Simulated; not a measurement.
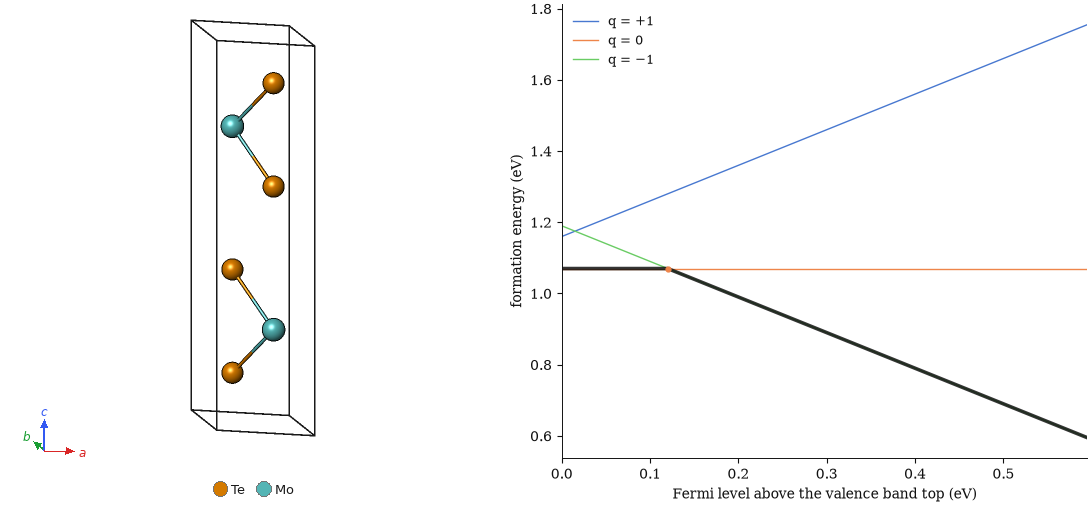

Plotted: formation energy of each charge state against the Fermi level for substitution (removed Te, added Sb) in Te₂Mo. The thick line follows the lowest charge state; the axis spans the host's computed gap. The cell is drawn beside the plot.

Cell as given: a = 3.497 Å, b = 3.497 Å, c = 13.702 Å, α = 90.00°, β = 90.00°, γ = 120.00°; 6 atoms.

Calculation: charge states of a point defect in a periodic supercell, each relaxed, energies over the elements' standard states with the Fermi level at the host's valence band top, point-charge and potential alignment terms added, no band filling term, levels over that top; plane waves with PAW datasets; energies extrapolated to zero smearing. Level: PBE with D3(BJ), allowed.

host atoms in supercell 24; wave cutoff 420 eV; k mesh 3×3×2; occupations Gaussian; smearing width 0.01 eV; k shift (0, 0, 0.5) (mesh steps); start displacement 0.05 Å; defect kind substitution; removed element Te; added element Sb; defect place (0.3333, 0.6667, 0.1174) (fraction of the host cell vector); host gap 0.595 eV; static dielectric xx yy zz (22.47, 22.47, 13.21).

> Where do the charge transition levels lie?

The stable charge changes at 0.12 eV (0/−1) above the valence band top.

> Which charge is stable in p-type, intrinsic and n-type conditions?

Of the charges run, the lowest is 0 at the valence band top, −1 at mid-gap and −1 at the conduction band bottom, 0.59 eV higher.

Caveats: a crossing between the sampled k points may be missed; charged cell in a neutralising background; coarse k mesh; fractional moment from partly filled bands; narrow smearing for a metal; no spin polarisation, a magnetic state may lie lower; odd k mesh can miss points on the zone edge; potential alignment in doubt; random start near the defect, other minima possible; small supercell.

The computed values:

```
charge  formation energy with the Fermi level at the valence band top (eV)
    +1                                                                1.16
     0                                                                1.07
    -1                                                                1.19
```

Wall time of the runs with 24 atoms in the input: PBE+D3(BJ) single point, 3.8 s; PBE+D3(BJ) relaxation (3 runs), 1.8 to 6.8 min each. They ran on 4 threads of Intel Xeon 6975P-C (Granite Rapids). Launch command: `dft run input.yaml --threads 4 --pin off --max-ram 10240MiB --backend cpu --events-out ev --progress --plain --runs-dir out`. The times give a sense of scale, and aren't a controlled comparison. The machines were shared, and the program was a development build.
